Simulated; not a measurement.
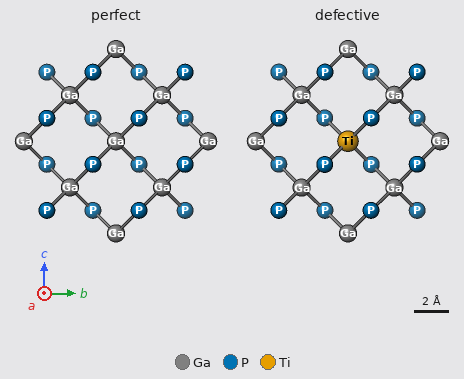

Left: perfect GaP. Right: the same region with one point defect, after relaxing the atoms in a supercell of 32 sites. A ball-and-stick model of the atoms within 6.0 Å of one point, in a slice 3.4 Å thick across the line of sight, seen along the a axis.

All numbers below come from DFT PBEsol, scalar-relativistic, plane waves, PAW. (plane-wave cutoff 420 eV; k-point mesh 2 × 2 × 2; occupations gaussian; smearing width 0.01 eV; mesh shifted by (0.5, 0.5, 0.5); collinear spin) The cell is small and the k-mesh coarse, so the numbers are rough. A uniform background neutralises the charged cell. The axes drawn are those of the host's conventional cell.

> Which defect is it?

A gallium atom is replaced by titanium.

The charge state of the cell is +1.

> How does the lattice respond?

In the host the Ga atom has 4 P at 2.35 Å; the Ti atom ends with 4 P at 2.38 Å. Of the host's atoms, a gallium atom moves furthest from its site, by 0.03 Å. The cell ends without a net magnetic moment.

Wall times with 32 atoms in the input, where recorded: PBEsol single point, 11 s; PBEsol relaxation, 2.9 min. They ran on 4 threads of Intel Xeon at 2.7 GHz. Each time covers all that its run computed. The machines were shared, and the program was a development build.
